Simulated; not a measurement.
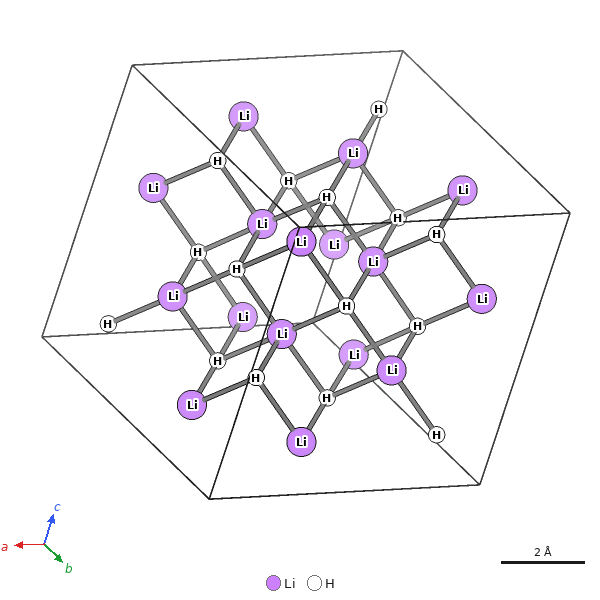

Structure drawing (ball-and-stick), viewed from a general direction. Thin lines show the supercell, with boundary atoms drawn in all their periodic places. The host is LiH, in a cell of 32 sites, and the cell is neutral.

Which defect is modelled here, and what are its neighbours?

A hydrogen vacancy. Around the empty site lie six Li at about 2.0 Å.

Electronic-structure method: unnamed code, DFT PBE, scalar-relativistic, plane waves, PAW. Parameters: 420 eV cutoff, a 1×1×1 grid in reciprocal space, Gaussian smearing of 0.01 eV, collinear spins.

Is a magnetic moment found?

Yes, a net moment of 1.0 μB per cell in this solution.

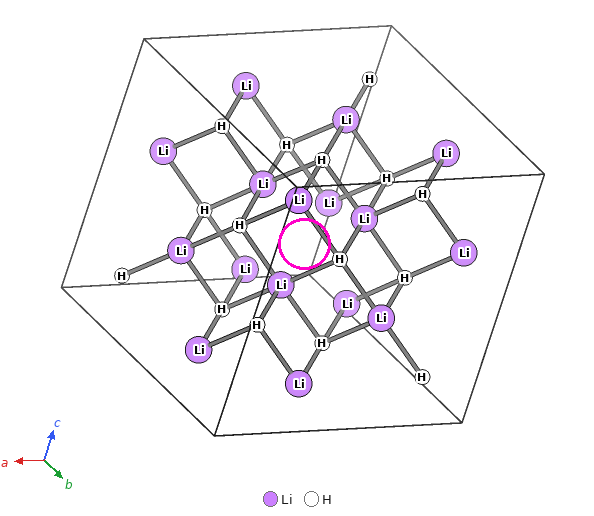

The same cell with a ring at the defect's site.

The atoms were relaxed in the host's cell with the program, DFT PBE, scalar-relativistic, plane waves, PAW.

Timing: the PBE relaxation behind this (31 atoms in its input) took 1.6 s of wall time on 4 threads of Arm Neoverse V2, with a peak memory of 0.38 GiB. The machine was shared with other jobs. The program was a development build.
